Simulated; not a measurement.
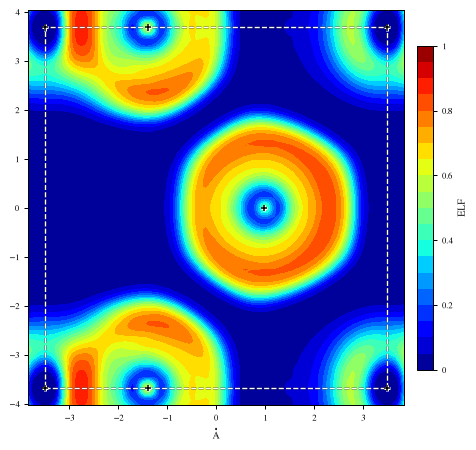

The ELF on a plane through atoms (crosses mark nuclei in the plane).

The calculation used an electronic-structure code, DFT, PBE, plane-wave PAW, default files, scalar-relativistic.

Candidates:
A. BI3, a = 6.99 Å, b = 6.99 Å, c = 7.36 Å, α = 90.00°, β = 90.00°, γ = 120.00°. Space group P6₃/m.
B. TiSe2O6, a = 4.79 Å, b = 8.34 Å, c = 6.82 Å, α = 90.00°, β = 110.57°, γ = 90.00°. Space group P2₁/c; not relaxed (largest force 0.7 eV/Å); computed without spin polarisation.
C. BaSeO4, a = 9.10 Å, b = 5.69 Å, c = 7.40 Å, α = 90.00°, β = 90.00°, γ = 90.00°. Space group Pnma; a structure from a database of computed crystals, not necessarily the ambient phase; not relaxed (largest force 0.5 eV/Å); computed pressure about 3 GPa in this cell.

Which system is this?

Answer. Candidate A: BI3 on the (100) plane of the conventional cell, which holds B and I. B–I (2.11 Å): the ELF peaks at about 0.90 between the atoms (a covalent bond).

Timing: 3 timed runs behind this (inputs of 8 to 24 atoms) took 7.5 to 46 s of wall time each, on 1 to 4 threads of various Arm Neoverse and Intel Xeon processors. The hosts were shared with other jobs. The program was a development build.
